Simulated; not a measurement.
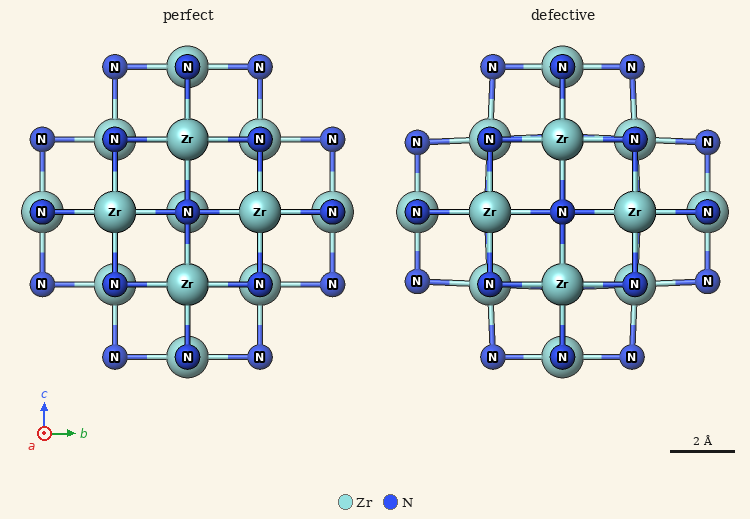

Left: perfect ZrN. Right: the same region with one point defect, after relaxing the atoms in a supercell of 16 sites. The picture is a ball-and-stick view of the atoms within 5.3 Å of one point, in a slice 5.0 Å thick across the line of sight, seen along the a axis.

The calculation used an electronic-structure code, DFT PBE, scalar-relativistic, plane waves, PAW. Settings: plane-wave cutoff 420 eV; k-point mesh 1 × 1 × 1; occupations gaussian; smearing width 0.1 eV; no spin polarisation. The cell is small and the k-mesh coarse, so the numbers are rough. The axes drawn are those of the host's conventional cell.

Which defect is it?

A zirconium atom is taken out (a vacancy).

The charge state of the cell is 0.

What does the relaxation do around it?

Around the empty Zr site the host had 6 N at 2.30 Å; after relaxation the nearest atoms are 6 N at 2.39 Å. Of the host's atoms, a nitrogen atom moves furthest from its site, by 0.10 Å. Relaxing the atoms from the host's sites lowers the energy by 0.38 eV. At a tolerance of 0.02 Å the relaxed supercell has space group Fm-3m.

Limits of the set-up: the k-point mesh may be coarse for a cell with partly filled bands.

Wall times, where recorded: PBE single point (16 atoms), 1.1 s; PBE relaxation (15 atoms), 4.8 s. They ran on 4 threads of Intel Xeon at 2.7 GHz. Launch command: `dft run input.yaml --threads 4 --pin off --max-ram 10240MiB --backend cpu --events-out ev --progress --plain --runs-dir out`. This isn't a like-for-like benchmark. The machines were shared, and the program was a development build.
